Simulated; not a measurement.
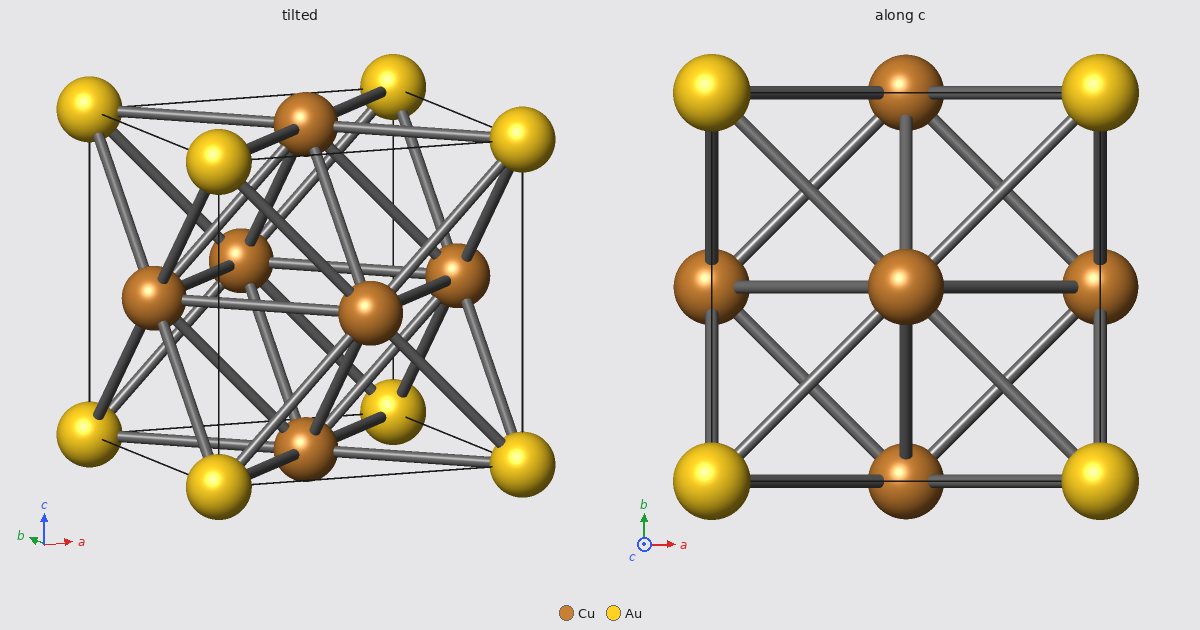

Ball-and-stick representation of a periodic structure, projected slightly off an axis and along the c axis. Atoms at the boundary of the conventional unit cell (the box) are drawn once for each face, edge or corner they touch. Cell: a = 3.78 Å, b = 3.78 Å, c = 3.78 Å, α = 90.00°, β = 90.00°, γ = 90.00°.

The starting point was a structure as deposited in the Crystallography Open Database. Earlier steps of the study may have refined or changed the cell and positions. An electronic-structure calculation with the program was run on it.

### Describe the arrangement of the atoms.

Chemical formula Cu3Au. The lattice is primitive cubic and the space group Pm-3m (No. 221). Its structure type: Cu₃Au (L1₂) type. In the cell are 3 Cu, 1 Au, which makes 1 formula unit. Cu sits among eight Cu and four Au in a cuboctahedral arrangement (about 2.7 Å to Cu, 2.7 Å to Au). The neighbours of Au are twelve Cu in a cuboctahedral arrangement at about 2.7 Å. The bonds build a three-dimensional framework.

Theory: DFT PBEsol, scalar-relativistic, plane waves, PAW. Numerical settings: cutoff 420 eV, a 12×12×12 mesh of k-points, Gaussian smearing of 0.1 eV, no spin polarisation.

### Metal or not?

No gap: in this calculation bands cross the Fermi level.

### What are the atomic charges by Bader's partition?

Cu +0.18 e; Au -0.53 e.

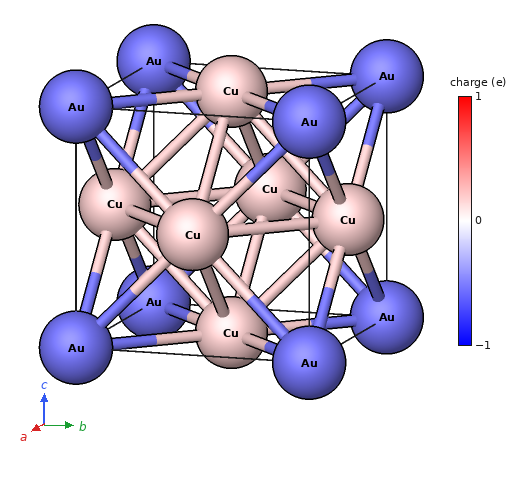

The atoms coloured by those charges. The run's cell of 4 atoms is drawn.

### Has the structure come to rest?

No. All forces vanish to within 0.01 eV/Å. The pressure is -8.0 GPa, so the cell would contract.

Run time: the PBEsol single point behind this (4 atoms in its input) took 64 s on one thread of Arm Neoverse V1. Command: `dft run input.yaml --threads 1 --pin off --max-ram 2560MiB --backend cpu --events-out ev --progress --plain --runs-dir out`. The host was shared, so the time is rough. The program was a development build.
